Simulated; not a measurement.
Gd₂CBr: several calculations on one system

## 1. Relaxation

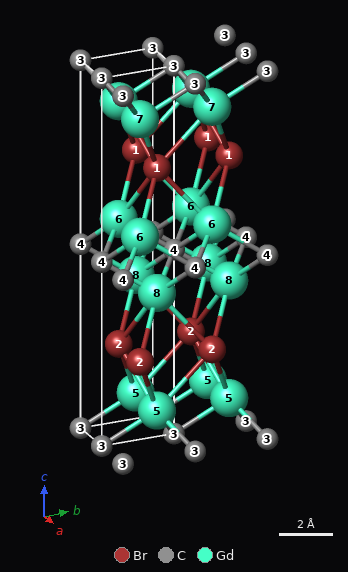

Starting structure of crystalline Gd₂CBr (set up in P6_3/mmc). Style: ball-and-stick. Shown: the cell of the calculation, repeated 2 × 2 × 1 with one cell outlined, slightly off an axis.

All numbers below come from an electronic-structure code, DFT PBE, scalar-relativistic, plane waves, PAW.

Input
```yaml
crystal:
  lattice:
    - [3.7482729, 0.0, 0.0]
    - [-1.87413645, 3.24609955, 0.0]
    - [0.0, 0.0, 14.31957153]
  atoms:
    - { symbol: Br, position: [0.3333333333, 0.6666666667, 0.75] }
    - { symbol: Br, position: [0.6666666667, 0.3333333333, 0.25] }
    - { symbol: C, position: [0.0, 0.0, 0.0], spin: -0.13 }
    - { symbol: C, position: [0.0, 0.0, 0.5], spin: -0.13 }
    - { symbol: Gd, position: [0.3333333333, 0.6666666667, 0.09007068], spin: 7.63 }
    - { symbol: Gd, position: [0.6666666667, 0.3333333333, 0.59007068], spin: 7.63 }
    - { symbol: Gd, position: [0.6666666667, 0.3333333333, 0.90992932], spin: 7.63 }
    - { symbol: Gd, position: [0.3333333333, 0.6666666667, 0.40992932], spin: 7.63 }
basis:
  ecutwfc: 420
kpoints:
  mp_grid: { grid: [9, 9, 2] }
hamiltonian:
  xc: pbe
scf:
  occupations: { method: gaussian, width: 0.05 }
  lower_state_search: "off"
output:
  forces: true
  stress: true
  eigenvalues: true
  populations: true
  hubbard: { sites: [{ species: Gd, l: f }] }
  write_density: true
  write_potential: true
  elf: true
  volumetric_format: npy
magnetization:
  spin_polarized: true
relax:
  adjacent_minimum: "off"
  f_tol: 0.005
  max_steps: 80
  cell: { stress_tol: 0.05 }
```

Command:
```bash
dft run input.yaml --threads 8 --pin off --max-ram 14336MiB --backend cpu --events-out ev --progress --plain --runs-dir out
```

**Where does the relaxation end?**

No atom moves by more than 0.005 Å relative to the cell. The volume changes by −0.4 %, with a = b 3.748 → 3.732 Å (−0.4 %), c 14.320 → 14.386 Å (+0.5 %). Among the contacts that change: C3–Gd5 2.519 → 2.514 Å. The space group stays P6_3/mmc (No. 194). Over 3 accepted moves (5 points after the start) the energy falls by 0.4 meV per atom. Largest force component left free by the constraints: 0.0095 eV/Å at the start, 0.0011 eV/Å at the end. Pressure: −0.32 GPa at the start and 0.00 GPa at the end. The line search rejected the trial step at point 1 of the run, counted from 0. The SCF was repeated once at an unchanged geometry on a basis and grid sized afresh for the cell, which shifted the energy by less than 0.05 meV per atom at most. Cost: 47 s on 8 threads of Arm Neoverse V1, with other jobs on the host, peak memory 1.2 GiB.

Step by step:

```
step  E − E(0), meV/atom  largest force component, eV/Å  pressure, GPa  volume, Å³/atom                      note
   0                0.00                         0.0095          -0.32           21.779                          
   1                0.09                         0.1060           0.18           21.585                  rejected
   2               -0.21                         0.1159           0.38           21.633                          
   3               -0.44                         0.0116           0.02           21.681                          
   4               -0.44                         0.0010           0.00           21.693                          
   5               -0.39                         0.0011           0.00           21.693  same geometry, new basis
```

## 2. Relaxation

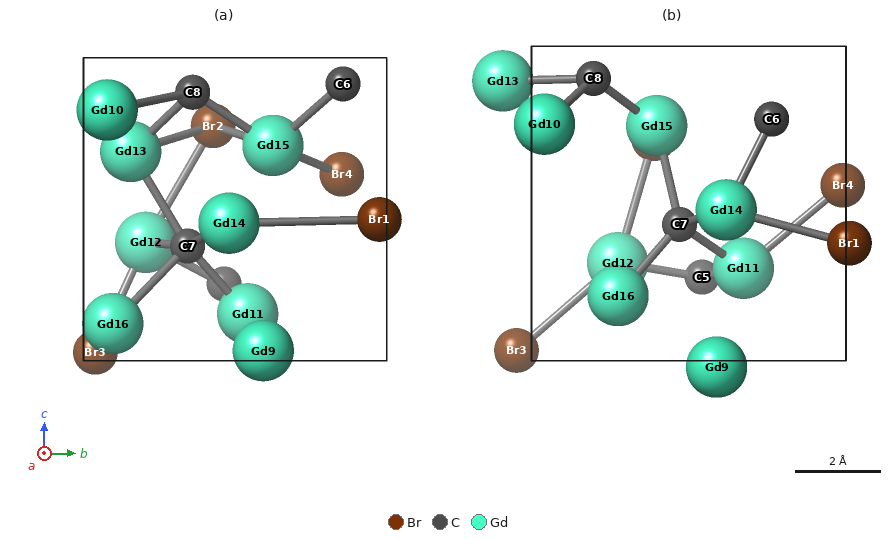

The structure of an amorphous cell of composition Gd2CBr (coarse preliminary run) before (left) and after (right) a relaxation, at one scale.

Style: ball-and-stick. Shown: the cell of the calculation, along the a axis.

Level of theory: DFT PBE, scalar-relativistic, plane waves, PAW. Set-up: plane-wave cutoff 420 eV; k-point mesh 1 × 1 × 1; occupations gaussian; smearing width 0.05 eV; collinear spin; cell relaxed at fixed shape; force threshold 0.05 eV/Å; at most 45 steps.

Summarise the run.

Gd13 moves most relative to the cell: 2.37 Å roughly along [0 −1 1]. By element the largest moves are Gd 2.37 Å, C 1.45 Å, Br 1.35 Å. The drawn cell changes as follows: a = b = c 7.210 → 7.481 Å (+3.8 %); the volume changes by +11.7 %. Among the contacts that change: C6–Gd16 2.336 → 5.170 Å, C7–Gd13 2.638 → 5.417 Å, Gd12–Gd13 3.290 → 5.849 Å, Br4–Gd15 6.002 → 3.571 Å. New near contacts form, among them: Br3–Gd9 (4.37 → 3.25 Å), Br4–Gd11 (4.16 → 3.08 Å), Br4–Gd15 (another periodic image) (6.00 → 3.57 Å), C6–Gd14 (4.41 → 2.43 Å). Near contacts open, among them: Br1–Gd13 (3.05 → 4.62 Å), Br2–Gd11 (3.24 → 5.19 Å), Br2–Gd13 (3.26 → 4.99 Å), Br3–Gd16 (2.76 → 4.45 Å). Bond angles that change, for instance: Br3–Gd13–C6 67.7° → 157.2°, Gd12–Br4–Gd13 64.9° → 148.7°, Gd10–C8–Gd16 67.1° → 133.5°. The energy falls by 3.471 eV per cell of the calculation in 38 accepted moves (45 points after the start). Largest force component left free by the constraints: 1.1 eV/Å at the start, 0.044 eV/Å at the end. The pressure goes from 3.10 to 0.10 GPa. The line search rejected the trial steps at points 8, 17, 26, 29, 37, 41 of the run, counted from 0. The SCF was repeated once at an unchanged geometry on a basis and grid sized afresh for the cell, which shifted the energy by 38.4 meV per cell of the calculation at most.

Limits of the set-up: the periodic images lie only 7.2 Å apart, so the values are limited by the cell's size.

## 3. Dynamics

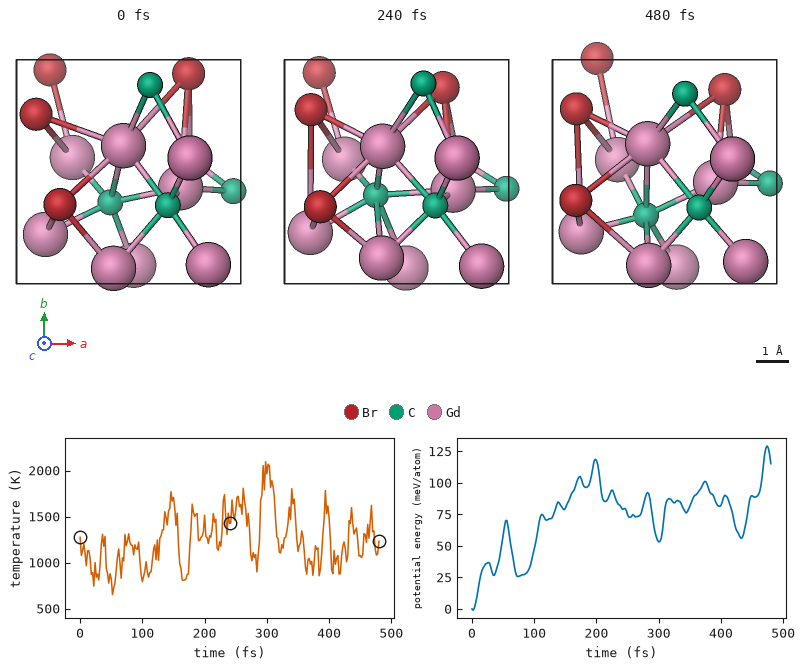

A Born-Oppenheimer molecular dynamics run of an amorphous cell of composition Gd2CBr (16 atoms in the cell), 480 fs long. Frames and the history of the run. Style: ball-and-stick. Shown: the simulation cell, along the c axis. Bonds to atoms that aren't drawn are left out.

Computed with DFT PBE, scalar-relativistic, plane waves, PAW. Run with plane-wave cutoff 420 eV; k-point mesh 1 × 1 × 1; Gaussian smearing 0.1 eV; spin collinear; Langevin thermostat (NVT); set temperature 1360 K; time step 2 fs; friction 0.04 per fs.

What do the frames and curves show?

Answer. The mean temperature in the second half is 1333 K (standard deviation 298 K). The potential energy in the second half lies on average 83.3 meV per atom above the first frame. The mean pressure there is 4.4 GPa. In the second half of the run the atoms are, in the root-mean-square, this far from where they began (common drift taken out): Br 0.62 Å, C 0.42 Å, Gd 0.25 Å. Against the typical shortest distance between atoms in the first frame, about 2.3 Å these are wide excursions, but the first-neighbour bonds of the start all hold: the network flexes, or its layers or units shift against each other, without breaking.

Limits of the set-up: the periodic images lie only 7.2 Å apart, so the values are limited by the cell's size.
